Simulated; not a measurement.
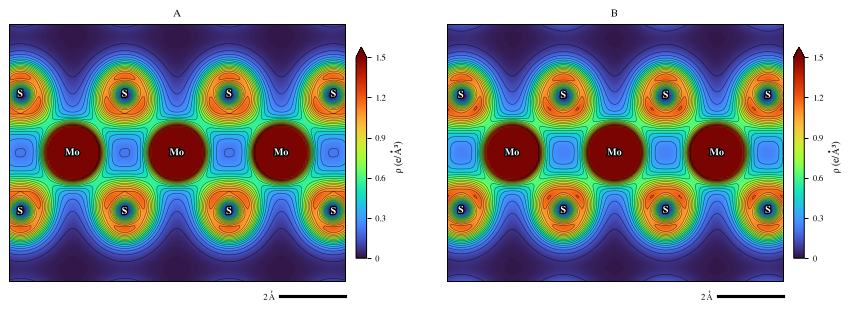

MoS₂. The valence electron density of two cells that differ in size, on the (110) plane of each (indices in the axes of the calculation cell), at one length scale and on one colour scale: A has 18.5 Å³ an atom and B 17.4.

The calculation used Kohn-Sham DFT of a periodic cell, r2SCAN, built-in PAW.

The density is the valence pseudo-density of a PAW calculation; it isn't the true density close to the nuclei.

The larger cell:

```yaml
crystal:
  lattice:
    - [3.21273, 0.00000, 0.00000]
    - [-1.60636, 0.92743, 6.19547]
    - [1.60636, -2.78230, 0.00000]
  atoms:
    - { symbol: Mo, position: [0.00000, 0.00000, 0.00000] }
    - { symbol: S, position: [0.25000, 0.75000, 0.25000] }
    - { symbol: S, position: [0.75000, 0.25000, 0.75000] }
```

The smaller cell: a = 3.150 Å, b = 6.340 Å, c = 3.150 Å, α = 104.38°, β = 60.00°, γ = 104.38°.

Question: What changes from the larger cell to the smaller?

Answer: From the larger cell to the smaller, the shortest Mo–S contact goes from 2.42 to 2.37 Å, and the density at its midpoint from 0.57 to 0.62 e/Å³; the pressure goes from 0.8 to 11 GPa.

Time and hardware: two timed runs behind this (r2SCAN single point; inputs of 3 atoms) took 11 s of wall time each, on 2 threads of Arm Neoverse V1. Launch command: `dft run input.yaml --threads 2 --pin off --max-ram 5632MiB --backend cpu --events-out ev --progress --plain --runs-dir out`. The hosts were shared with other jobs. The program was a development build.
